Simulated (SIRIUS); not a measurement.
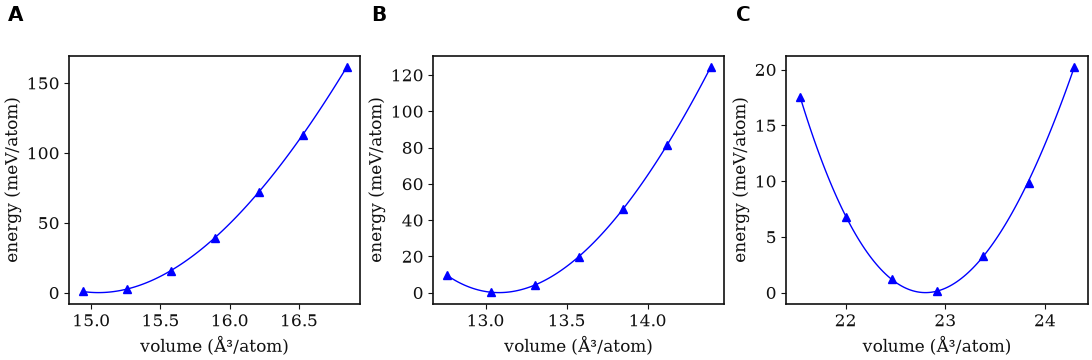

Each panel shows the energy against volume for one of these solids: Mo, Im-3m (No. 229); Ru, P6_3/mmc (No. 194); SnAs, Fm-3m (No. 225).

Method: all-electron LAPW DFT, no spin polarisation; energies at scaled volumes of the given cell, shape and fractions fixed, counted from the fit's minimum, third-order Birch-Murnaghan fit (SIRIUS 7.12.0). Level: LDA.

Which panel belongs to which solid?

A is Mo (energy from 1 meV/atom to 161 meV/atom, V0 15.05 Å³/atom, B0 294 GPa); B is Ru (energy from 0 meV/atom to 124 meV/atom, V0 13.08 Å³/atom, B0 370 GPa); C is SnAs (energy from 0.12 meV/atom to 20.23 meV/atom, V0 22.8 Å³/atom, B0 73.7 GPa).

For Ru, limits of the calculation: the atomic fractions, and in a volume scan the shape, are frozen while scaling, which makes layered, chain and framework solids too stiff.

Cost: 3 timed runs behind this (LDA equation of state) needed 2.6 to 5.1 min of wall time each, on one thread of Arm Neoverse V1 or Arm Neoverse V2. The hosts were shared with other jobs, which can slow a run.
